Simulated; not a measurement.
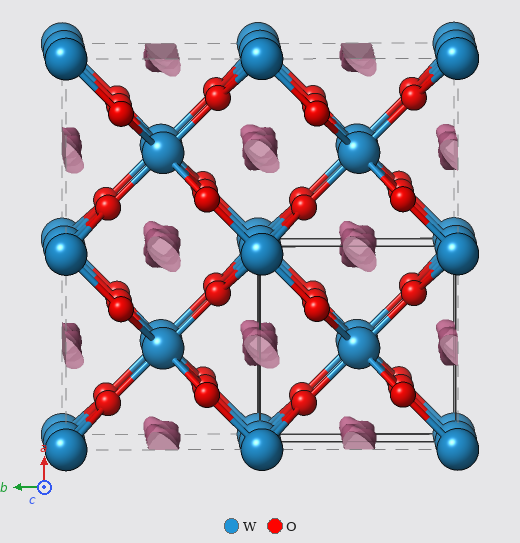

Crystal voids of WO2 (P4_2/mnm): the pink surface encloses the regions where the procrystal electron density, the sum of the densities of spherically averaged neutral Hartree-Fock atoms, is below 0.01 e/bohr³ (2×2×2 cells, view nearly along [001]). No self-consistent density enters. Pale faces close the region where the drawn box cuts it. From Rb on the atoms have core potentials, so only their outer electrons count. The usual level for crystal voids is 0.002 e/bohr³; this crystal has almost no region below it, so a higher level is used, which marks the interstitial space of lowest density.

Origin of the cell: coordinates from a relaxation with the program, DFT PBE, scalar-relativistic, plane waves, PAW.

```
W O
1.0
     4.99667    0.00000    0.00000
     0.00000    4.99667    0.00000
     0.00000    0.00000    2.70000
W O
2 4
Direct
  0.00000 0.00000 0.00000
  0.50000 0.50000 0.50000
  0.28045 0.28045 0.00000
  0.21955 0.78045 0.50000
  0.71955 0.71955 0.00000
  0.78045 0.21955 0.50000
```

What share of the cell is void by this measure?

Answer. The voids take about 4.5 % of the cell (3 Å³ of 67.4 Å³) and are bounded by about 15 Å² of surface per cell.

Are the voids connected in the whole crystal?

Answer. Where they connect, they form one-dimensional channels along [001].

How low does the density fall, and where?

Answer. To about 0.0075 e/bohr³ near 0.00, 0.50, 0.25 (fractional), 1.9 Å from the nearest nucleus.

At what density do the voids first join through the crystal?

Answer. At about 0.0076 e/bohr³, as one-dimensional channels along [001].

Cost: a run of the PBE cell relaxation behind this (6 atoms in its input) needed 89 s on one thread of Arm Neoverse V1. Launch command: `dft run input.yaml --threads 1 --pin off --max-ram 2560MiB --backend cpu --events-out ev --progress --plain --runs-dir out`. The host was shared, and the program was a development build.
